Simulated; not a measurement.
Optical-spectrum calculation, with input and output: ZnSe₂

The run: optical-spectrum calculation of ZnSe₂ (Pa-3, 12 atoms in the cell). Method and program: DFT LDA, scalar-relativistic, plane waves, PAW, no spin polarisation.

The structure derives from a Materials Project entry. It belongs to a series of runs on one base structure; here: independent-particle dielectric function.

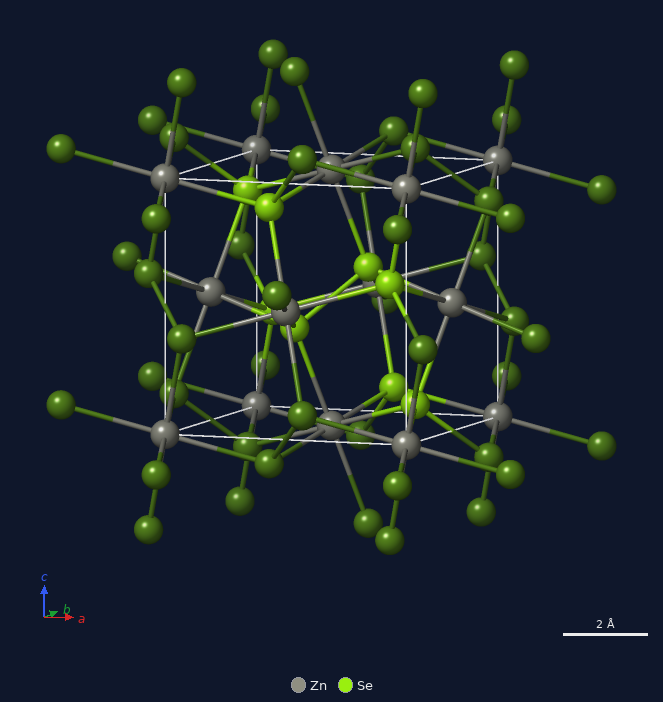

Figure 1. The input geometry (ball-and-stick view of the cell of the calculation, seen slightly off an axis; neighbours outside the cell are drawn fainter). An atom can appear more than once, as a periodic image. Near neighbours in the periodic cell (some may lie outside the picture): Zn has 6 Se at 2.59 Å; Se has 1 Se at 2.37 Å and 3 Zn at 2.59 Å.

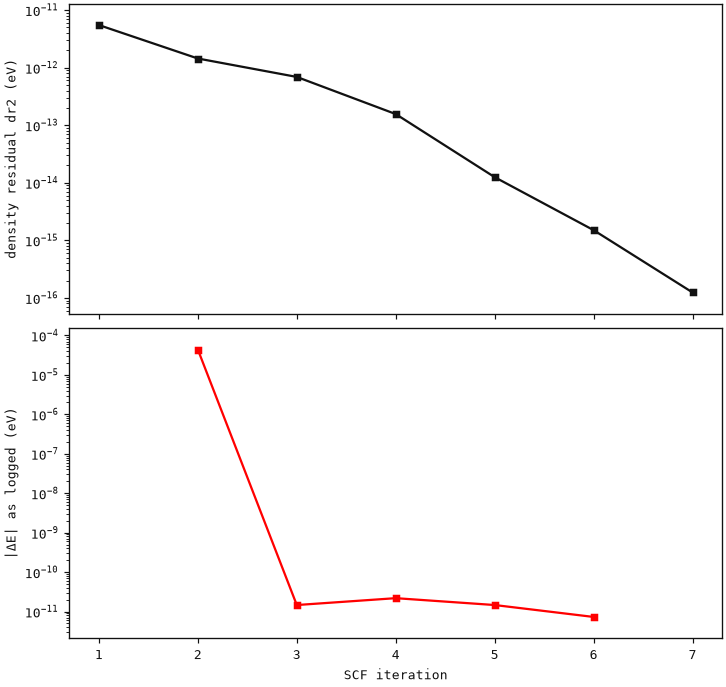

Figure 2. Convergence of the self-consistent field: density residual dr2 and size of the energy change against the SCF iteration. The residual falls at every step.

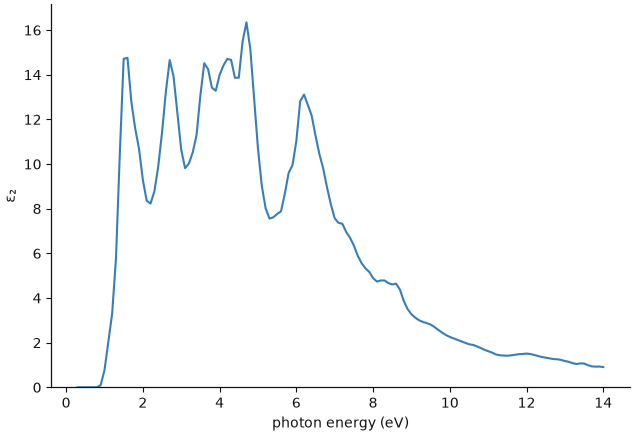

Figure 3. Imaginary part of the dielectric function from interband transitions of independent particles (the three axes agree). Its largest value, about 16, is at 4.7 eV.

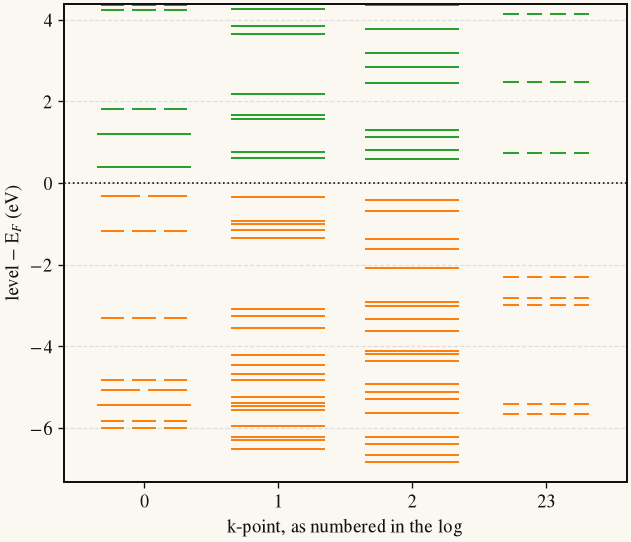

Figure 4. Kohn–Sham levels near the Fermi level (dotted) at the few k-points that the log prints; levels within 0.02 eV of each other stand side by side. Among these points the highest filled and lowest empty levels are 0.71 eV apart; the gap on the full mesh, 0.65 eV, has an edge at a point that isn't printed.

The input and output of the run follow.

**Input file**
```yaml
crystal:
  lattice:
    - [6.1726348124, 0.0, 0.0]
    - [0.0, 6.1726348124, 0.0]
    - [0.0, 0.0, 6.1726348124]
  atoms:
    - { symbol: Zn, position: [0.5, 0.5, 0.0] }
    - { symbol: Zn, position: [0.5, 0.0, 0.5] }
    - { symbol: Zn, position: [0.0, 0.5, 0.5] }
    - { symbol: Zn, position: [0.0, 0.0, 0.0] }
    - { symbol: Se, position: [0.1106348264, 0.8893651736, 0.3893651736] }
    - { symbol: Se, position: [0.8893651736, 0.3893651736, 0.1106348264] }
    - { symbol: Se, position: [0.3893651736, 0.1106348264, 0.8893651736] }
    - { symbol: Se, position: [0.6106348264, 0.6106348264, 0.6106348264] }
    - { symbol: Se, position: [0.8893651736, 0.1106348264, 0.6106348264] }
    - { symbol: Se, position: [0.1106348264, 0.6106348264, 0.8893651736] }
    - { symbol: Se, position: [0.6106348264, 0.8893651736, 0.1106348264] }
    - { symbol: Se, position: [0.3893651736, 0.3893651736, 0.3893651736] }
basis:
  ecutwfc: 420
kpoints:
  mp_grid: { grid: [6, 6, 6] }
hamiltonian:
  xc: lda
scf:
  occupations: { method: gaussian, width: 0.01 }
  n_extra_bands: 48
output:
  eigenvalues: true
  optics: { e_range: [0, 14], sigma: 0.1, nscf_kmesh: { grid: [8, 8, 8] } }
checkpoint:
  read: start.run
  write: ck
  compress: false
  write_wavefunctions: false
  write_every: 100000
```

Launch command:
```bash
dft run input.yaml --threads 4 --pin off --max-ram 12288MiB --backend cpu --events-out ev --progress --plain --runs-dir out
```

**Output**
```
scf.n_extra_bands = 48 over 88 filled bands (N_el = 176.0): the run solves 136 bands
Engine: dft, x86_64-unknown-linux-gnu
Pseudopotentials: kind: paw
Pseudopotential: Zn, paw, valence charge 12, recommended cutoff 420 eV (normal), Zn.paw
Pseudopotential: Se, paw, valence charge 16, recommended cutoff 420 eV (normal), Se.paw
Functional definition: SPW92
  exchange = slater_x
  correlation = pw_c
Crystal: 12 atoms, lattice volume = 235.186 Å³
Basis set: ecut = 420 eV, 4625 PW (Γ)
Bands: 136, of which v1, the nominal top of the filled ones, is band 88 counted from 1 (87 counted from 0)
Symmetry: 24 space group operations
Space group: Pa-3 (ITA 205), of the structure as read, at distance tolerance 6.2e-5 Å
k-points: 24 of 216
Non-local potential: Zn, projectors of the file, l = 0: 2, l = 1: 2, l = 2: 3, l = 3: 1
Non-local potential: Se, projectors of the file, l = 0: 2, l = 1: 2, l = 2: 3, l = 3: 1
PAW form: soft (Blöchl's): semilocal exchange-correlation on the pseudo side does not see the compensation charge
PAW frozen core: Zn, regenerated for the run's functional, and the local potential with it (the file was generated under x = pbe(κ = 0.804, μ = 0.2195149727645171), c = pbe(β = 0.06672455060314922))
PAW frozen core: Se, regenerated for the run's functional, and the local potential with it (the file was generated under x = pbe(κ = 0.804, μ = 0.2195149727645171), c = pbe(β = 0.06672455060314922))
PAW one-centre angular grid: Zn, 590 points (default); XC on 64 Gauss nodes
PAW one-centre angular grid: Se, 590 points (default); XC on 64 Gauss nodes
Initial density: read from a saved state, or passed on in memory by an earlier SCF of this step, an earlier step, the calling program or the single point that the run made first
Initial wavefunctions: pseudopotential atomic-orbital guess
Functional: x = slater, c = lda
iter 1 solved again at ethr=1.22e-8 eV; its pass at ethr=3.10e-3 eV (dr2=2.15e-5 eV) is discarded
SCF iter   1: F=—  HF=-56055.127826 eV  |F-HF|=—  |Δ(HF+E_count)|=         —  Δρ=6.15e-8  dr2=5.49e-12  ethr=1.22e-8  ⟨swp⟩=6.5  Hψ=25075  notcnv=0  defer=2
eigensolver tolerance schedule: the retry pair's looser diagonalisation over-reported the residual by 3912690.23 of it (diagonalisation noise at an unbounded share of the residual, at the tolerance the schedule requests for it); recorded, not acted on — ethr = c·dr2/N_el stays at c = 1.0e-1
preconditioner: auto → Resta (q_TF=auto, 2.600 Å⁻¹)  ε∞=3.3  [insulator: Δε(μ)=0.646 eV  Ē_g=15.510 eV  σ=0.010 eV  W_gap=1.00  n_scr=80 (ndim 8)  ℏωp=23.7 eV  f_vac=0.000  D(μ)=0.00/eV (n_scr^D=0)  ε∞_Penn≈3.3]
SCF iter   2: F=—  HF=-56055.127782 eV  |F-HF|=—  |Δ(HF+E_count)|=   4.41e-5  Δρ=3.10e-8  dr2=1.44e-12  ethr=1.00e-12  ⟨swp⟩=3.1  Hψ=6416  notcnv=0
iter 3 did not close the SCF: its close was put off for the readings that it lacked (scf_convergence_deferred on its scf_iter line)
SCF iter   3: F=-56055.127782 eV  HF=-56055.127782 eV  |F-HF|=2.91e-11  |Δ(HF+E_count)|=  1.46e-11  Δρ=2.02e-8  dr2=6.89e-13  ethr=1.00e-12  ⟨swp⟩=1.0  Hψ=3264  notcnv=0
iter 4 did not close the SCF: its close was put off for the readings that it lacked (scf_convergence_deferred on its scf_iter line)
SCF iter   4: F=-56055.127782 eV  HF=-56055.127782 eV  |F-HF|=7.28e-12  |Δ(HF+E_count)|=  2.18e-11  Δρ=9.78e-9  dr2=1.56e-13  ethr=1.00e-12  ⟨swp⟩=1.0  Hψ=3264  notcnv=0
iter 5 did not close the SCF: its close was put off for the readings that it lacked (scf_convergence_deferred on its scf_iter line)
SCF iter   5: F=-56055.127782 eV  HF=-56055.127782 eV  |F-HF|=7.28e-12  |Δ(HF+E_count)|=  1.46e-11  Δρ=2.85e-9  dr2=1.25e-14  ethr=1.00e-12  ⟨swp⟩=1.0  Hψ=3264  notcnv=0
iter 6 did not close the SCF: its close was put off for the readings that it lacked (scf_convergence_deferred on its scf_iter line)
SCF iter   6: F=-56055.127782 eV  HF=-56055.127782 eV  |F-HF|=7.28e-12  |Δ(HF+E_count)|=  7.28e-12  Δρ=1.02e-9  dr2=1.50e-15  ethr=1.00e-12  ⟨swp⟩=1.0  Hψ=3264  notcnv=0
SCF iter   7: F=-56055.127782 eV  HF=-56055.127782 eV  |F-HF|=0.00e0  |Δ(HF+E_count)|=    0.00e0  Δρ=3.34e-10  dr2=1.24e-16  ethr=1.00e-12  ⟨swp⟩=1.0  Hψ=6624  notcnv=0
SCF 1 converged in 7 iterations: F = -56055.127782 eV  dr2 = 1.24e-16
  greatest PAW one-centre occupation: 1.000 electrons in one spin orbital (limit 2), on the Se atom at site 9 (counted from 0), in its partial waves of l = 2
NSCF: frozen V_eff on 45 k-points
Optics k sum: 0 of 45 k-points
Optics k sum: 3 of 45 k-points
Optics k sum: 5 of 45 k-points
Optics k sum: 7 of 45 k-points
Optics k sum: 9 of 45 k-points
Optics k sum: 12 of 45 k-points
Optics k sum: 14 of 45 k-points
Optics k sum: 16 of 45 k-points
Optics k sum: 18 of 45 k-points
Optics k sum: 21 of 45 k-points
Optics k sum: 23 of 45 k-points
Optics k sum: 25 of 45 k-points
Optics k sum: 27 of 45 k-points
Optics k sum: 30 of 45 k-points
Optics k sum: 32 of 45 k-points
Optics k sum: 34 of 45 k-points
Optics k sum: 36 of 45 k-points
Optics k sum: 39 of 45 k-points
Optics k sum: 41 of 45 k-points
Optics k sum: 43 of 45 k-points
Optics k sum: 45 of 45 k-points
Optics k sum: 0 of 45 k-points
Optics k sum: 3 of 45 k-points
Optics k sum: 5 of 45 k-points
Optics k sum: 7 of 45 k-points
Optics k sum: 9 of 45 k-points
Optics k sum: 12 of 45 k-points
Optics k sum: 14 of 45 k-points
Optics k sum: 16 of 45 k-points
Optics k sum: 18 of 45 k-points
Optics k sum: 21 of 45 k-points
Optics k sum: 23 of 45 k-points
Optics k sum: 25 of 45 k-points
Optics k sum: 27 of 45 k-points
Optics k sum: 30 of 45 k-points
Optics k sum: 32 of 45 k-points
Optics k sum: 34 of 45 k-points
Optics k sum: 36 of 45 k-points
Optics k sum: 39 of 45 k-points
Optics k sum: 41 of 45 k-points
Optics k sum: 43 of 45 k-points
Optics k sum: 45 of 45 k-points
SCF converged after 7 iterations
Free energy (F): -56055.127782 eV
Harris-Foulkes:  -56055.127782 eV  (|F-HF|=0.00e0)
Internal energy: -56055.127782 eV  (E = F + TS)
E sigma→0 (E₀):  -56055.127782 eV
Fermi energy:    10.473718 eV
--- Per-component energies (eV) ---
  E_band       = -2740.884242
  E_kinetic    = 1484.718485
  E_local      = -24448.162150  (includes V_loc(G=0)·N_el)
  E_nonlocal   = -2235.551821
  E_hartree    = 11681.378597
  E_xc         = -1373.214467
  E_vxc        = -1005.340619  (∫ρ·V_xc dr)
  E_paw        = -21649.095700  (= ΣΔE_a)
  E_vpaw       = 100.701250  (= ΣTr[D̂ρ^β])
  E_aug_tail   = -0.006581  (compensation charges beyond the density's cutoff)
  E_ewald      = -19539.161608
  E_core_change = 23.967463  (= ΣΔE_core)
  E_smearing   = -0.000000  (= −TS)
  E_closure    = 0.000000  (closes the sum)
  Σ components = -56055.127782   (vs F -56055.127782, Δ=0.00e0)
--- Band table (eV; the first three rows and the last of 24) ---
  k-point 0: bands = ["-38.4335", "-38.4335", "-38.4335", "-38.4330", "-38.3510", "-38.3503", "-38.3503", "-38.3503", "-38.3412", "-38.3412", "-38.3412", "-38.3407", "-38.3407", "-38.3404", "-38.3404", "-38.3404", "-38.3158", "-38.3158", "-38.3158", "-38.3158", "-38.3158", "-38.3156", "-38.3156", "-38.3156", "-38.1572", "-38.1572", "-38.1572", "-38.1568", "-38.1568", "-38.1568", "-38.1564", "-38.1564", "-38.1547", "-38.1547", "-38.1547", "-38.1544", "-38.1544", "-38.1541", "-38.1541", "-38.1541", "-5.7738", "-4.5133", "-4.5133", "-4.5133", "-2.3431", "-2.3431", "-2.3431", "-1.6630", "2.5699", "2.5699", "2.5699", "2.7166", "2.7166", "2.7166", "2.7275", "2.7275", "2.9609", "2.9609", "2.9609", "3.0150", "3.0150", "3.0265", "3.0265", "3.0265", "3.0360", "3.0894", "3.0894", "3.0894", "4.4672", "4.4672", "4.4672", "4.6504", "4.6504", "4.6504", "5.0394", "5.4120", "5.4120", "5.6448", "5.6448", "5.6448", "7.1616", "7.1616", "7.1616", "9.3004", "9.3004", "9.3004", "10.1508", "10.1508", "10.8580", "11.6721", "12.2833", "12.2833", "12.2833", "14.7244", "14.7244", "14.7244", "14.8441", "14.8441", "14.8441", "16.0997", "16.6111", "16.6111", "16.6111", "16.7285", "16.7285", "16.7285", "16.9881", "16.9881", "18.8834", "18.8834", "18.8834", "19.0013", "19.0013", "19.0013", "19.4728", "20.4761", "20.4761", "20.4761", "21.0062", "21.0062", "21.3695", "21.3695", "21.8815", "21.8815", "21.8815", "22.1815", "22.1815", "22.1815", "22.2530", "23.0613", "23.0613", "23.0613", "23.8147", "23.8147", "24.0942", "24.0942"]
  k-point 1: bands = ["-38.4335", "-38.4335", "-38.4334", "-38.4330", "-38.3510", "-38.3504", "-38.3503", "-38.3503", "-38.3412", "-38.3412", "-38.3412", "-38.3407", "-38.3407", "-38.3404", "-38.3404", "-38.3404", "-38.3158", "-38.3158", "-38.3158", "-38.3158", "-38.3158", "-38.3156", "-38.3156", "-38.3156", "-38.1572", "-38.1572", "-38.1571", "-38.1569", "-38.1568", "-38.1568", "-38.1564", "-38.1564", "-38.1547", "-38.1547", "-38.1547", "-38.1544", "-38.1543", "-38.1541", "-38.1541", "-38.1541", "-5.7072", "-4.6247", "-4.5026", "-4.5019", "-2.3324", "-2.3275", "-2.3202", "-1.7374", "2.5851", "2.6000", "2.6199", "2.7262", "2.7276", "2.7333", "2.7334", "2.7354", "2.9500", "2.9545", "2.9553", "3.0046", "3.0104", "3.0140", "3.0168", "3.0245", "3.0273", "3.0464", "3.0792", "3.0803", "3.9503", "4.1851", "4.2494", "4.5283", "4.9141", "5.0217", "5.0848", "5.2435", "5.6548", "5.7891", "6.0266", "6.2638", "6.9168", "7.2122", "7.3831", "9.1278", "9.3245", "9.4807", "9.5364", "10.1360", "11.0773", "11.2320", "12.0500", "12.1385", "12.6551", "14.1317", "14.3096", "14.7297", "14.8772", "15.0385", "15.3913", "15.5989", "15.7656", "16.4190", "16.5168", "16.6159", "16.9992", "17.1109", "17.1131", "18.1290", "18.2039", "18.3573", "18.9679", "19.0409", "19.0974", "19.7526", "19.9282", "20.0788", "20.1005", "20.3852", "20.7109", "20.9871", "21.1182", "21.4940", "21.7745", "21.8199", "21.8365", "21.9216", "22.4107", "22.5497", "22.6509", "22.8340", "22.9154", "23.1028", "24.2562", "24.4846", "24.8043", "24.8470"]
  k-point 2: bands = ["-38.4335", "-38.4335", "-38.4333", "-38.4331", "-38.3509", "-38.3505", "-38.3503", "-38.3503", "-38.3411", "-38.3411", "-38.3411", "-38.3408", "-38.3406", "-38.3405", "-38.3405", "-38.3404", "-38.3158", "-38.3158", "-38.3158", "-38.3158", "-38.3157", "-38.3156", "-38.3156", "-38.3156", "-38.1571", "-38.1571", "-38.1570", "-38.1569", "-38.1569", "-38.1567", "-38.1566", "-38.1565", "-38.1546", "-38.1546", "-38.1546", "-38.1544", "-38.1543", "-38.1542", "-38.1542", "-38.1542", "-5.5159", "-4.9007", "-4.4802", "-4.4789", "-2.3089", "-2.3010", "-2.2446", "-1.9148", "2.6174", "2.6279", "2.6734", "2.7175", "2.7520", "2.7597", "2.8008", "2.8034", "2.9158", "2.9212", "2.9345", "2.9674", "2.9759", "2.9781", "2.9881", "2.9941", "3.0256", "3.0271", "3.0570", "3.0601", "3.6468", "3.8213", "4.0779", "4.2537", "4.8406", "5.1958", "5.3590", "5.5400", "6.1261", "6.2783", "6.3558", "6.8610", "7.1387", "7.4607", "7.5510", "8.3913", "8.8592", "9.0911", "9.7842", "10.0693", "11.0689", "11.2770", "11.6065", "11.7728", "12.9348", "13.3144", "13.6616", "14.2398", "14.8263", "14.9744", "15.2338", "15.7078", "16.1378", "16.4423", "16.6546", "16.9121", "17.1875", "17.3298", "17.6038", "17.6329", "17.8708", "18.1827", "18.4831", "19.2090", "19.3909", "19.5438", "19.5601", "19.7169", "20.0283", "20.3848", "20.5965", "20.9243", "20.9969", "21.2025", "21.6447", "21.7225", "22.3930", "22.4473", "22.7541", "22.9146", "23.3750", "23.5853", "23.6744", "24.5436", "24.6309", "25.2913", "25.3056", "25.3707"]
  k-point 23: bands = ["-38.4333", "-38.4333", "-38.4333", "-38.4333", "-38.3505", "-38.3505", "-38.3505", "-38.3505", "-38.3412", "-38.3412", "-38.3412", "-38.3412", "-38.3404", "-38.3404", "-38.3404", "-38.3404", "-38.3158", "-38.3158", "-38.3158", "-38.3158", "-38.3156", "-38.3156", "-38.3156", "-38.3156", "-38.1569", "-38.1569", "-38.1569", "-38.1569", "-38.1567", "-38.1567", "-38.1567", "-38.1567", "-38.1547", "-38.1547", "-38.1547", "-38.1547", "-38.1542", "-38.1542", "-38.1542", "-38.1542", "-4.7569", "-4.7569", "-4.7569", "-4.7569", "-2.4952", "-2.4952", "-2.4952", "-2.4952", "2.5354", "2.5354", "2.5354", "2.5354", "2.6616", "2.6616", "2.6616", "2.6616", "2.9778", "2.9778", "2.9778", "2.9778", "3.0106", "3.0106", "3.0106", "3.0106", "3.0599", "3.0599", "3.0599", "3.0599", "4.8135", "4.8135", "4.8135", "4.8135", "5.0515", "5.0515", "5.0515", "5.0515", "7.4817", "7.4817", "7.4817", "7.4817", "7.6619", "7.6619", "7.6619", "7.6619", "8.1767", "8.1767", "8.1767", "8.1767", "11.2217", "11.2217", "11.2217", "11.2217", "12.9568", "12.9568", "12.9568", "12.9568", "14.6123", "14.6123", "14.6123", "14.6123", "16.6137", "16.6137", "16.6137", "16.6137", "16.9180", "16.9180", "16.9180", "16.9180", "17.9189", "17.9189", "17.9189", "17.9189", "19.9451", "19.9451", "19.9451", "19.9451", "21.5042", "21.5042", "21.5042", "21.5042", "22.3706", "22.3706", "22.3706", "22.3706", "23.7411", "23.7411", "23.7411", "23.7411", "24.9602", "24.9602", "24.9602", "24.9602", "24.9869", "24.9869", "24.9869", "24.9869"]
```

**Results in brief**

```tsv
quantity	value
outcome	converged
space group (tolerance 0.01 Å)	Pa-3 (205)
electrons treated	176
free energy	−56055.1278 eV
Fermi energy	10.474 eV
gap on the k-point mesh	0.65 eV
hardware	4 threads of Intel Xeon @ 2.50GHz (Skylake/Cascade Lake), 189 GiB of memory available, shared host
wall time	9 min (CPU time 24 min)
peak memory	4.8 GiB
```
